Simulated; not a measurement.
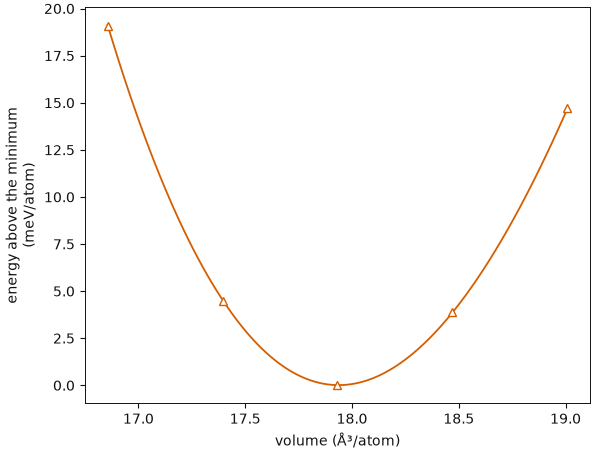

The picture above shows the energy above the minimum against volume.

Method: third-order Birch-Murnaghan fit to density functional energies at scaled volumes of the given relaxed cell, shape and atoms relaxed at each volume (as far as symmetry leaves them free); energies count from the fitted minimum; plane waves with PAW datasets, Γ-centred k mesh. Level: r2SCAN, no spin polarisation.

Q: For which of these solids was it computed?
A. SiS₂, I-42d (No. 122)
B. Re₃B, Cmcm (No. 63)
C. Ag₂O, Pn-3m (No. 224)

A: C, Ag₂O: energy above the minimum from 0.0 meV/atom to 19.1 meV/atom, V0 17.94 Å³/atom, B0 82.7 GPa. The others give: SiS₂, energy above the minimum from 0.0 meV/atom to 7.9 meV/atom, V0 22.36 Å³/atom, B0 28.3 GPa; Re₃B, energy above the minimum from 0.0 meV/atom to 60.5 meV/atom, V0 12.31 Å³/atom, B0 390 GPa.

For Ag₂O, limits of the calculation: a crossing between the sampled k points may be missed.

Time and hardware: 15 of the runs behind this (inputs of 6 to 8 atoms) took 14 s to 5.8 min of wall time each (median 59 s), on 2 threads of Arm Neoverse V1 or Arm Neoverse V2. The hosts were shared, and the program was a development build.
